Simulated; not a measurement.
## HgBr: 7 runs along one coordinate

System: HgBr (Fmm2, 4 atoms in the cell).
Method: DFT r2SCAN, scalar-relativistic, plane waves, PAW, no spin polarisation.

The 7 runs differ only in the geometry, by a shift of atoms along one path in a fixed cell. The shift s is measured from run 4: Hg1 moves along the Cartesian direction (0.71, −0.71, 0.00), and Hg2 with it in fixed proportion. The structure derives from an entry of the Crystallography Open Database.

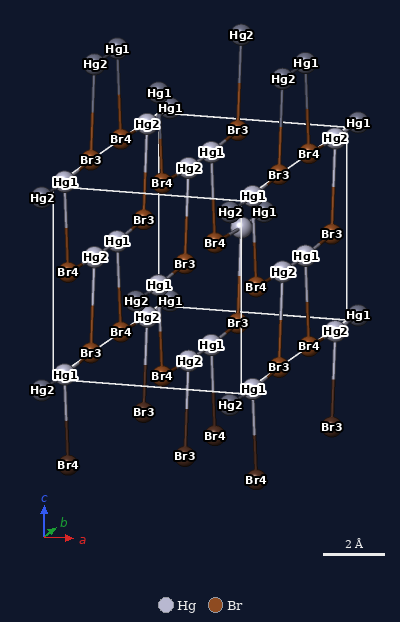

Figure 1. The structure of run 4 (ball-and-stick view of the cell 4 times as large as that of the calculation, set on its symmetry axes, seen slightly off an axis; neighbours outside the cell are drawn fainter; atoms are numbered from 1 in the order of the input). An atom can appear more than once, as a periodic image.

## Input of run 4
```yaml
crystal:
  lattice:
    - [-2.33, 2.33, 5.56]
    - [2.33, -2.33, 5.56]
    - [2.33, 2.33, -5.56]
  atoms:
    - { symbol: Hg, position: [0.0909292891, 0.1250707109, 0.0] }
    - { symbol: Hg, position: [0.8749292891, 0.9090707109, 0.0] }
    - { symbol: Br, position: [0.358, 0.358, 0.0] }
    - { symbol: Br, position: [0.642, 0.642, 0.0] }
basis:
  ecutwfc: 500
kpoints:
  mp_grid: { grid: [8, 8, 8] }
hamiltonian:
  xc: r2scan
scf:
  occupations: { method: gaussian, width: 0.05 }
output:
  forces: true
  stress: true
  eigenvalues: true
```

Command:
```bash
dft run input.yaml --threads 1 --pin off --max-ram 2560MiB --backend cpu --events-out ev --progress --plain --runs-dir out
```

Lattice vectors (Å) and fractional positions of run 4:
```
  -2.330000    2.330000    5.560000
   2.330000   -2.330000    5.560000
   2.330000    2.330000   -5.560000
Hg  0.090929  0.125071  0.000000
Hg  0.874929  0.909071  0.000000
Br  0.358000  0.358000  0.000000
Br  0.642000  0.642000  0.000000
```

Run 3 differs from it as follows:
```diff
-    - { symbol: Hg, position: [0.0909292891, 0.1250707109, 0.0] }
-    - { symbol: Hg, position: [0.8749292891, 0.9090707109, 0.0] }
+    - { symbol: Hg, position: [0.0966195261, 0.1193804739, 0.0] }
+    - { symbol: Hg, position: [0.8806195261, 0.9033804739, 0.0] }
```

## Results, with one run withheld

```tsv
run	shift s of Hg1 (Å)	free energy per atom, from the lowest run given (meV)	pressure (GPa)	gap on the mesh (eV)	force along the path (eV/Å)
1	−0.4125	14.85	2.03	1.81	0.503
2	−0.2625	1.74	1.65	1.82	0.215
3	−0.0375	?	?	?	?
4	0.0000	0.00	1.60	1.82	−0.157
5	0.0750	4.04	1.72	1.82	−0.277
6	0.1125	6.95	1.80	1.82	−0.345
7	0.1500	10.53	1.91	1.82	−0.419
```

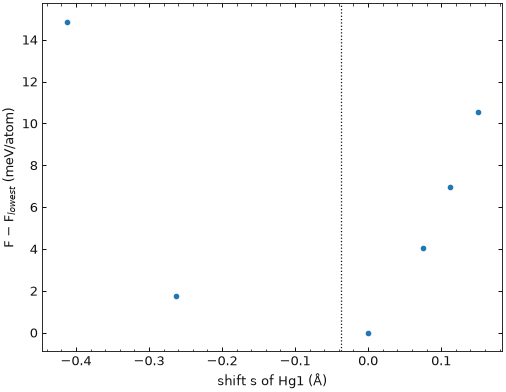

Figure 2. Free energy per atom of the runs given; the dotted line marks run 3.

Estimate the energy of run 3 from the others.

A cubic polynomial in the coordinate, fitted to the 6 runs given, misses them by at most 0.11 meV per atom. With x = s + 0.0563, it reads F = −1.9126 + 21.483 x + 188.47 x² − 10.904 x³ (meV per atom). At run 3 it gives −1.44 meV per atom, and the run itself gives −1.22. The slope of the fit gives a force −dF/ds of −0.114 eV/Å along the path (summed over the atoms that move), and the printed forces give −0.103 eV/Å. The fit has its minimum at s = −0.1130 Å.

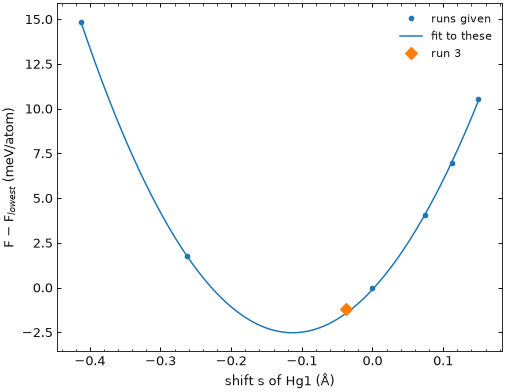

Figure 3. The fit and the withheld run.

## Output, shortened to warnings, some set-up lines, iterations and results (run 3)
```
Basis set: ecut = 500 eV, 3045 PW (Γ), exchange–correlation on 192×192×192 points (64 copies of the dense FFT grid, shifted against one another)
Symmetry: 4 space group operations
k-points: 95 of 512 (time reversal used)
Initial density: superposition of atomic densities (neutral atoms: chi_scale 0, normalization atom), corrected by the library's trained network
[...]
SCF iter   1: F=—  HF=-33242.954321 eV  |F-HF|=—  |Δ(HF+E_count)|=         —  Δρ=6.64e-3  dr2=4.22e-2  dr2_τ=3.93e-2  ethr=1.77e-3  ⟨swp⟩=7.3  Hψ=14791  notcnv=0  defer=3
SCF iter   2: F=—  HF=-33242.954933 eV  |F-HF|=—  |Δ(HF+E_count)|=   6.13e-4  Δρ=3.09e-3  dr2=7.01e-3  dr2_τ=1.38e-3  ethr=7.82e-5  ⟨swp⟩=2.0  Hψ=6091  notcnv=0  defer=147
SCF iter   3: F=—  HF=-33242.955579 eV  |F-HF|=—  |Δ(HF+E_count)|=   6.45e-4  Δρ=7.95e-4  dr2=6.47e-4  dr2_τ=2.59e-5  ethr=1.30e-5  ⟨swp⟩=2.1  Hψ=4726  notcnv=0  defer=52
SCF iter   4: F=—  HF=-33242.955709 eV  |F-HF|=—  |Δ(HF+E_count)|=   1.30e-4  Δρ=1.46e-4  dr2=1.54e-5  dr2_τ=5.65e-6  ethr=1.20e-6  ⟨swp⟩=2.0  Hψ=4485  notcnv=0  defer=52
SCF iter   5: F=—  HF=-33242.955820 eV  |F-HF|=—  |Δ(HF+E_count)|=   1.11e-4  Δρ=4.51e-5  dr2=1.84e-6  dr2_τ=1.54e-7  ethr=2.85e-8  ⟨swp⟩=2.0  Hψ=4715  notcnv=0  defer=52
SCF iter   6: F=-33242.955823 eV  HF=-33242.955822 eV  |F-HF|=2.87e-8  |Δ(HF+E_count)|=   2.26e-6  Δρ=7.04e-6  dr2=6.17e-8  dr2_τ=7.38e-9  ethr=1.85e-10  ⟨swp⟩=7.4  Hψ=16116  …
SCF 1 converged in 6 iterations: F = -33242.955823 eV  dr2 = 6.17e-8
SCF converged after 6 iterations
Free energy (F): -33242.955823 eV
Harris-Foulkes:  -33242.955822 eV  (|F-HF|=2.87e-8)
Internal energy: -33242.955823 eV  (E = F + TS)
E sigma→0 (E₀):  -33242.955823 eV
Fermi energy:    6.583734 eV
--- Per-component energies (eV) ---
  E_band       = -1120.922622
  E_kinetic    = 1475.139011
  E_local      = -7669.366239  (includes V_loc(G=0)·N_el)
  E_nonlocal   = 290.010930
  E_hartree    = 3241.531482
  E_xc         = -915.729888
  E_vxc        = -805.482900  (∫ρ·V_xc dr)
  E_paw        = -24485.386067  (= ΣΔE_a)
  E_vpaw       = -945.655114  (= ΣTr[D̂ρ^β])
  E_aug_tail   = 0.000772  (compensation charges beyond the density's cutoff)
  E_vtau       = 51.376448  (kinetic-family band-sum trace: ∫τ·v_τ [+ j·A + Jᵃ·Aᵃ] dr)
  E_ewald      = -5178.541580
  E_core_change = -0.614243  (= ΣΔE_core)
  E_smearing   = -0.000000  (= −TS)
  E_closure    = -0.000000  (closes the sum)
  Σ components = -33242.955823   (vs F -33242.955823, Δ=0.00e0)
--- Forces (eV/Å), atoms counted from 1 ---
  atom   1  Hg    -0.03646873     0.03646873     3.39130376
  atom   2  Hg    -0.03646873     0.03646873    -3.39130376
  atom   3  Br     0.03647112    -0.03647112    -1.22936970
  atom   4  Br     0.03647112    -0.03647112     1.22936970
  max |Σ_I F_I| component: 4.77e-6 eV/Å
--- Stress (GPa, compression-positive) ---
       -0.178317      -0.025707       0.000000
       -0.025707      -0.178317       0.000000
        0.000000       0.000000       5.036918
  P = ⅓ Tr σ = 1.5601 GPa (15.601 kbar)
```

Notes: Spin–orbit coupling is left out, which matters for Hg.

Cost: 7 timed runs behind this (r2SCAN single point; inputs of 4 atoms) took 70 to 73 s of wall time each (median 72 s), on one thread of Arm Neoverse V1. The hosts were shared, so the times are rough. The program was a development build.
